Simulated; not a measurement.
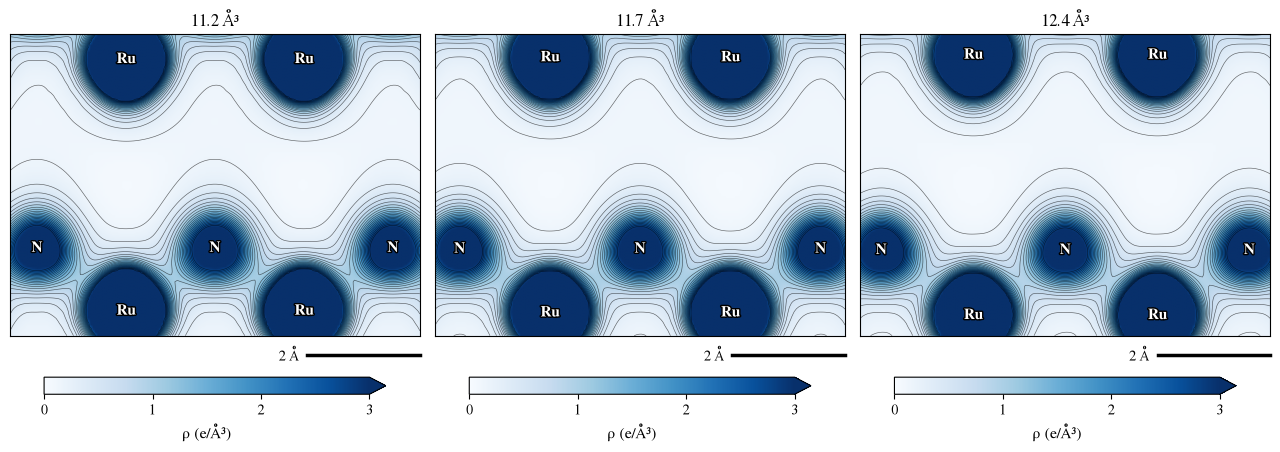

RuN. The valence charge density (pseudo) of cells scaled evenly to different volumes (given per atom above each panel), on the (011̄) plane of each (indices in the axes of the cell below), at one length scale and on one colour scale.

A structure from a database of computed crystals, not necessarily the ambient phase.

Method: Kohn-Sham DFT of a periodic cell, PBE0, built-in PAW.

The density is the valence pseudo-density of a PAW calculation; it isn't the true density close to the nuclei.

The largest cell:

```
Ru N
1.0
     0.00000    2.32690    2.32690
     2.32690    0.00000    2.32690
     2.32690    2.32690    0.00000
Ru N
1 1
Cartesian
  0.0000 0.0000 0.0000
  1.1634 1.1634 1.1634
```

| volume (Å³/atom) | Ru–N contact in the plane (Å) | ρ at its midpoint (e/Å³) | pressure (GPa) | 
| --- | --- | --- | --- |
| 11.17 | 1.936 | 1.102 | 4.4 | 
| 11.65 | 1.963 | 1.031 | −7.7 | 
| 11.89 | 1.976 | ? | ? | 
| 12.36 | 2.002 | 0.942 | −20.8 | 
| 12.60 | 2.015 | 0.916 | −24.4 | 

### What values belong in the row with question marks?

Over the known rows ln ρ falls by 2.34 per Å of Ru–N distance (a least-squares line), which gives 1.002 e/Å³ at 1.976 Å; the calculation gives 1.000 e/Å³. For the pressure, a straight line in volume between the neighbouring rows gives −12.1 GPa; the calculation gives −12.7, lower because pressure rises ever faster on compression.

Cost: 5 timed runs behind this (PBE0 single point; inputs of 2 atoms) needed 14 to 42 s of wall time each (median 18 s), on 2 threads of Arm Neoverse V1. Launch command: `dft run input.yaml --threads 2 --pin off --max-ram 5632MiB --backend cpu --events-out ev --progress --plain --runs-dir out`. The hosts were shared, so the times are rough. The program was a development build.
